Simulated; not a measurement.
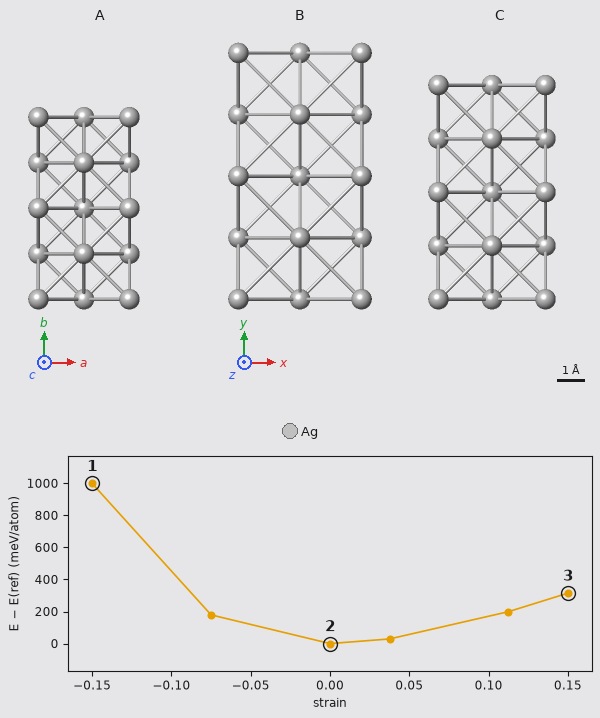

A scan of crystalline Ag (Fm-3m): the cell is strained equally along x and y, with the atoms kept at their fractional coordinates. x, y and z are the Cartesian axes of the input. The frames are shuffled; the numbered points of the plot belong to them. The picture is a ball-and-stick view of the conventional cell (4 times the calculation's cell), repeated 1 × 2 × 2 with one cell outlined, seen along the c axis. Lengths and directions refer to the drawn axes.

Computed with DFT r2SCAN, scalar-relativistic, plane waves, PAW. Settings: plane-wave cutoff 500 eV; k-point mesh 26 × 26 × 26; occupations gaussian; smearing width 0.15 eV; no spin polarisation. Energies (free energies at the smearing named) are counted from the relaxed crystal.

Which frame belongs to which numbered point?

Answer. Point 1 is frame A (the strain −0.15, 999 meV/atom); 2 is frame C (the strain 0.00, 0 meV/atom); 3 is frame B (the strain 0.15, 315 meV/atom). The lowest computed point lies at the strain 0.00 (0 meV/atom). At the ends of the scan the energy is 999 meV/atom (−0.15) and 315 meV/atom (0.15). The distortion takes the space group from Fm-3m to I4/mmm. At the strain −0.15 the cell of the drawing goes a 4.104 → 3.489 Å, b 4.104 → 3.489 Å.

Run times: 6 of the runs behind this (r2SCAN single point) needed 14 to 60 s of wall time each (median 38 s), on one thread of Intel Xeon Platinum 8259CL (Skylake/Cascade Lake). Launch command: `dft run input.yaml --threads 1 --pin off --max-ram 2560MiB --backend cpu --events-out ev --progress --plain --runs-dir out`. The hosts were shared with other jobs. The program was a development build.
